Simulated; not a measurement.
FeCo: several calculations on one system

## 1. Relaxation

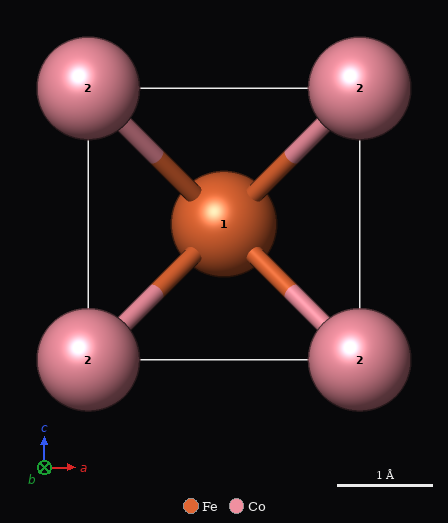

A crystal of FeCo (set up in Pm-3m) (coarse preliminary run), before the relaxation. The picture is a ball-and-stick view of the cell of the calculation, seen along the b axis.

All numbers below come from DFT PBEsol, scalar-relativistic, plane waves, PAW.

The input:
```yaml
crystal:
  lattice:
    - [2.857, 0.0, 0.0]
    - [0.0, 2.857, 0.0]
    - [0.0, 0.0, 2.857]
  atoms:
    - { symbol: Fe, position: [0.5, 0.5, 0.5], spin: 3.17 }
    - { symbol: Co, position: [0.0, 0.0, 0.0], spin: 2.08 }
basis:
  ecutwfc: 420
kpoints:
  mp_grid: { grid: [8, 8, 8] }
hamiltonian:
  xc: pbesol
scf:
  occupations: { method: gaussian, width: 0.1 }
output:
  forces: true
  stress: true
  eigenvalues: true
  populations: true
magnetization:
  spin_polarized: true
relax:
  adjacent_minimum: "off"
  f_tol: 0.05
  max_steps: 80
  cell: { stress_tol: 0.5 }
```

Run as
```bash
dft run input.yaml --threads 2 --pin off --max-ram 5120MiB --backend cpu --events-out ev --progress --plain --runs-dir out
```

> What does the optimiser find from here?

No atom moves by more than 0.005 Å relative to the cell. The drawn cell changes as follows: a = b = c 2.857 → 2.802 Å (−1.9 %); the volume changes by −5.6 %. Some distances before and after: Fe1–Co2 2.474 → 2.427 Å. The space group stays Pm-3m (No. 221). After 2 accepted moves (3 points after the start) the energy has fallen by 22.5 meV per atom. All forces vanish by symmetry, so only the cell relaxes. Pressure: −10.79 GPa at the start and 0.42 GPa at the end. At 1 point the geometry stayed and the basis and grid were re-selected for the new cell (energy shift of 0.5 meV per atom at most each time).

The end point in the same view:

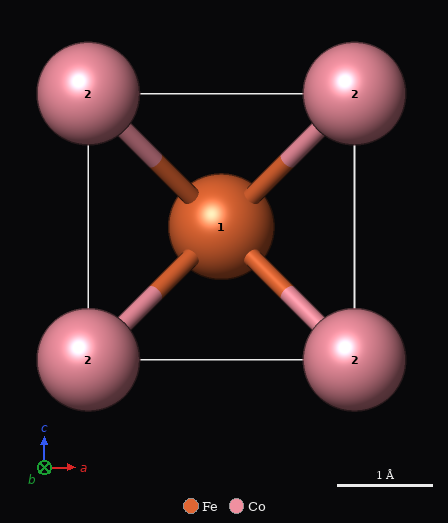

## 2. Relaxation

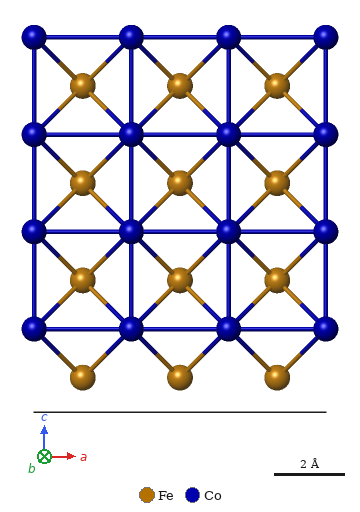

This is the input geometry for a relaxation of a slab of composition FeCo (cut from the Pm-3m phase). The picture is a ball-and-stick view of the 3 × 2 repeat of the cell, outlined in the plane, without the vacuum, seen along the b axis.

Case: (1 0 0) slab, atoms relaxed. The slab is the (1 0 0) face of FeCo.

Computed with an electronic-structure code, DFT PBEsol, scalar-relativistic, plane waves, PAW.

Input
```yaml
crystal:
  lattice:
    - [2.800416293, 0.0, 0.0]
    - [0.0, 2.800416293, 0.0]
    - [0.0, 0.0, 24.8014570255]
  atoms:
    - { symbol: Fe, position: [0.5, 0.5, 0.3024015884], spin: 2.99 }
    - { symbol: Co, position: [0.0, 0.0, 0.3588582775], spin: 1.98 }
    - { symbol: Fe, position: [0.5, 0.5, 0.4153149665], spin: 2.99 }
    - { symbol: Co, position: [0.0, 0.0, 0.4717716555], spin: 1.98 }
    - { symbol: Fe, position: [0.5, 0.5, 0.5282283445], spin: 2.99 }
    - { symbol: Co, position: [0.0, 0.0, 0.5846850335], spin: 1.98 }
    - { symbol: Fe, position: [0.5, 0.5, 0.6411417225], spin: 2.99 }
    - { symbol: Co, position: [0.0, 0.0, 0.6975984116], spin: 1.98 }
basis:
  ecutwfc: 420
kpoints:
  mp_grid: { grid: [12, 12, 1] }
hamiltonian:
  xc: pbesol
scf:
  occupations: { method: gaussian, width: 0.1 }
output:
  forces: true
  eigenvalues: true
  populations: true
magnetization:
  spin_polarized: true
relax:
  adjacent_minimum: "off"
  f_tol: 0.02
  max_steps: 60
efield:
  axis: 3
  dipole_correction: true
  ramp_width: 0.04
checkpoint:
  read: start.run
  write: ck
  compress: false
  write_wavefunctions: false
  write_every: 100000
```

Command:
```bash
dft run input.yaml --threads 2 --pin off --max-ram 5120MiB --backend cpu --events-out ev --progress --plain --runs-dir out
```

Question: Where does the relaxation end?

Answer: Over 3 accepted moves (4 points after the start) the energy falls by 0.113 eV per cell of the calculation. Largest force component: 1.2 eV/Å at the start, 0.0061 eV/Å at the end. 1 step only repeated the SCF at the same geometry. The atom that moves furthest relative to the layer's centre is Co8 (0.11 Å along the normal (−c)). Largest moves by element: Co 0.11 Å, Fe 0.05 Å. The cell doesn't change. Among the contacts that change: Co6–Co8 2.800 → 2.699 Å, Fe7–Co8 2.425 → 2.334 Å, Fe1–Co2 2.425 → 2.387 Å, Co6–Fe7 2.425 → 2.463 Å. Bond angles that change, for instance: Co2–Fe1–Co2 109.5° → 112.1°.

History of the run:

```csv
step,"E − E(0), meV/atom","largest force component, eV/Å",note
0,0.00,1.1828,
1,-9.06,0.7807,
2,-13.93,0.1827,
3,-14.16,0.0061,
4,-14.16,0.0061,"same geometry, SCF repeated"
```

The end point in the same view:

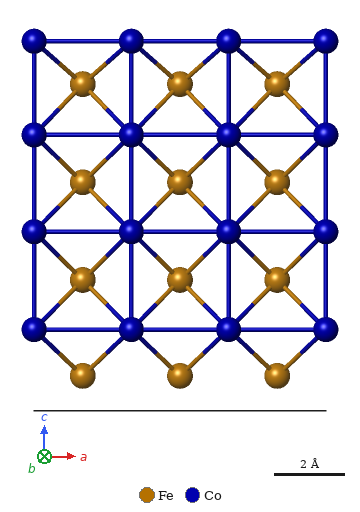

## 3. A change

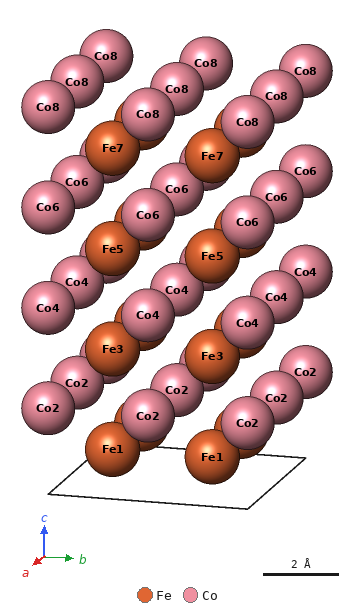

Reference structure: a (1 0 0) slab of FeCo as cut from the relaxed bulk. The picture is a spheres-only view of the 2 × 2 repeat of the cell, outlined in the plane, without the vacuum, seen slightly off an axis.

The calculation used an electronic-structure code, DFT PBEsol, scalar-relativistic, plane waves, PAW. Set-up: plane-wave cutoff 420 eV; occupations gaussian; smearing width 0.1 eV; collinear spin. The k-mesh is chosen for each cell (12×12×12, 12×12×1).

Change: The atoms of the slab are relaxed at the bulk's in-plane cell.

What does the calculation give for the changed structure?

The surface energy (mean of the two faces) falls from 3.06 to 2.95 J/m². The top spacing, between the Co and Fe planes, goes from 1.40 to 1.23 Å (−11.8 %), the bottom one (Fe to Co) from 1.40 to 1.33 Å (−4.7 %). The work function of the top face goes from 4.14 to 4.17 eV. The cell doesn't change. The largest move relative to the layer's centre is that of Co8, 0.11 Å along the normal (−c). By element the largest moves are Co 0.11 Å, Fe 0.05 Å. Among the bonded contacts that change: Co–Co 2.800 → 2.699 to 2.817 Å, Co–Fe 2.425 → 2.334 to 2.463 Å.

The changed structure in the same view:

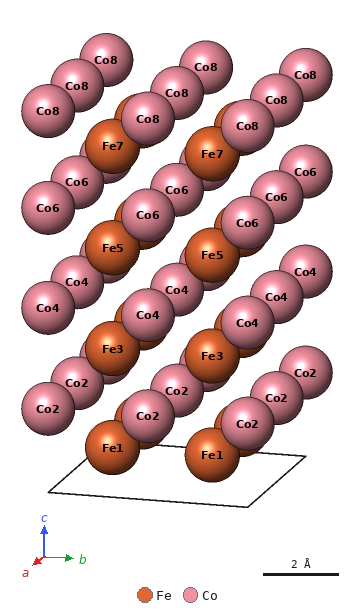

Wall-clock times, where recorded: PBEsol cell relaxation (2 atoms), 3.7 s; PBEsol single point (2 runs, 2 to 8 atoms), 3.2 to 91 s each; PBEsol relaxation (8 atoms), 4 min. They ran on 2 threads of various AMD EPYC and Intel Xeon processors. Each time covers all that its run computed. The hosts were shared with other jobs. The program was a development build.
